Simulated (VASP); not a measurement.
```xyz
14
Lattice="3.0537 0.0000 0.0000 0.0000 3.0537 0.0000 0.0000 0.0000 34.9558" Properties=species:S:1:pos:R:3 pbc="T T T"
Ti    1.5269    1.5269   10.9999
Ti    0.0000    0.0000   13.1595
Ti    1.5269    1.5269   15.3187
Ti    0.0000    0.0000   17.4779
Ti    1.5269    1.5269   19.6371
Ti    0.0000    0.0000   21.7963
Ti    1.5269    1.5269   23.9559
C     0.0000    0.0000   10.9999
C     1.5269    1.5269   13.1595
C     0.0000    0.0000   15.3187
C     1.5269    1.5269   17.4779
C     0.0000    0.0000   19.6371
C     1.5269    1.5269   21.7963
C     0.0000    0.0000   23.9559
```

Not relaxed (largest force 1.6 eV/Å).

All numbers below come from VASP 6.6.1, Kohn-Sham DFT of a periodic cell, PBEsol, VASP PAW PBE potentials, recommended.

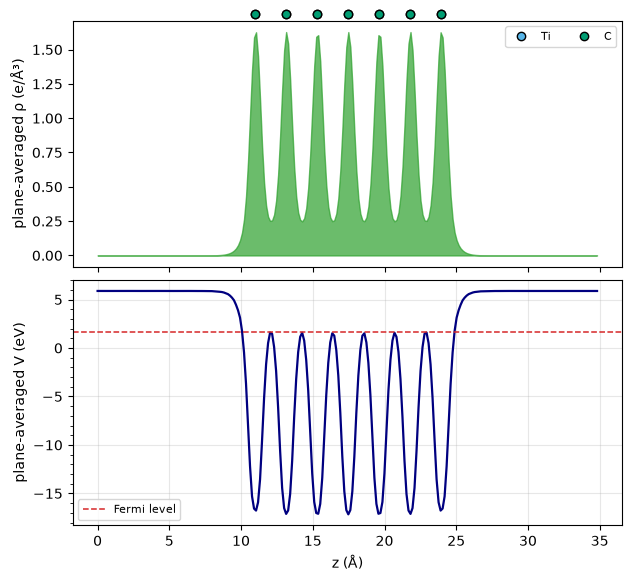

TiC (slab). Plane average of the electrostatic potential energy of an electron and of the valence charge density (pseudo) across the slab. Circles mark the heights of the atoms.

The density is the valence pseudo-density of a PAW calculation; it isn't the true density close to the nuclei.

**How far above the Fermi level of the calculation is the vacuum level?**

4.2 eV.

**What are the slab's thickness and the vacuum gap?**

The outermost nuclei are 13.0 Å apart, in 7 atomic planes; the rest of the cell's height, 22.0 Å, is vacuum.

The VASP run behind this needed 10 min on 8 MPI ranks of Intel Xeon Platinum 8375C (Ice Lake). The command was `mpirun -np 8 vasp_std > vasp.out`. The host was shared, so the time is rough.
